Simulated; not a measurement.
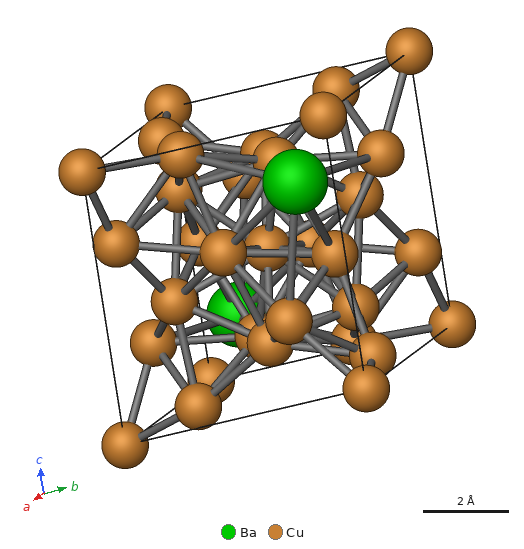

Shown here is a ball-and-stick view of the crystal, taken slightly off an axis. Atoms at the boundary of the unit cell (the box) are drawn once for each face, edge or corner they touch.

Size of the cell: a = 8.477 Å, b = 8.477 Å, c = 8.477 Å, α = 60.00°, β = 60.00°, γ = 60.00°.

The bonds drawn are Ba–Cu up to 3.94 Å, Cu–Cu up to 2.84 Å (cut-off distances).

The composition is BaCu₁₃.

Q: To which lattice type does it belong?

A: Face-centred cubic.

Q: What extended units do the bonds make?

A: The bonds build a three-dimensional framework.

The initial geometry was a structure listed in the Materials Project. The cell was then strained or its atoms displaced on purpose. The atoms were relaxed in a fixed cell with DFT PBE, scalar-relativistic, plane waves, PAW.

At this level of theory the cell isn't at rest (stretched, at -5 GPa), so its distances can differ from those at equilibrium, the more so the softer the solid.

Time and hardware: the PBE relaxation behind this (28 atoms in its input) needed 4.2 min on 4 threads of Arm Neoverse V1, with a peak memory of 3.5 GiB. The host was shared, so the time is rough. The program was a development build.
